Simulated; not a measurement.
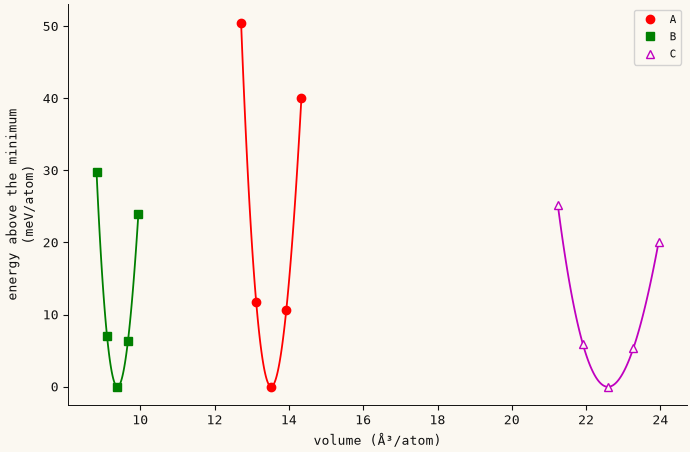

The picture above shows the energy above the minimum against volume, with one curve for each compound, for Rh, SnAu and TiO (all in space group P6_3/mmc (No. 194)). The labels are replaced by letters.

Computed with an electronic-structure code: third-order Birch-Murnaghan fit to density functional energies at scaled volumes of the given relaxed cell, shape and atoms relaxed at each volume (as far as symmetry leaves them free); energies count from the fitted minimum; plane waves with PAW datasets, Γ-centred k mesh. Level: PBEsol, no spin polarisation.

- wave cutoff: 420 eV
- occupations: Gaussian
- smearing width: 0.1 eV

**Which letter stands for which compound?**

A: Rh; B: TiO; C: SnAu.

Note: no spin polarisation, a magnetic state may lie lower (TiO).

Time and hardware: 15 of the runs behind this took 8.7 to 59 s of wall time each (median 23 s), on one thread of various AMD EPYC, Arm Neoverse and Intel Xeon processors. Shared hosts; development build.
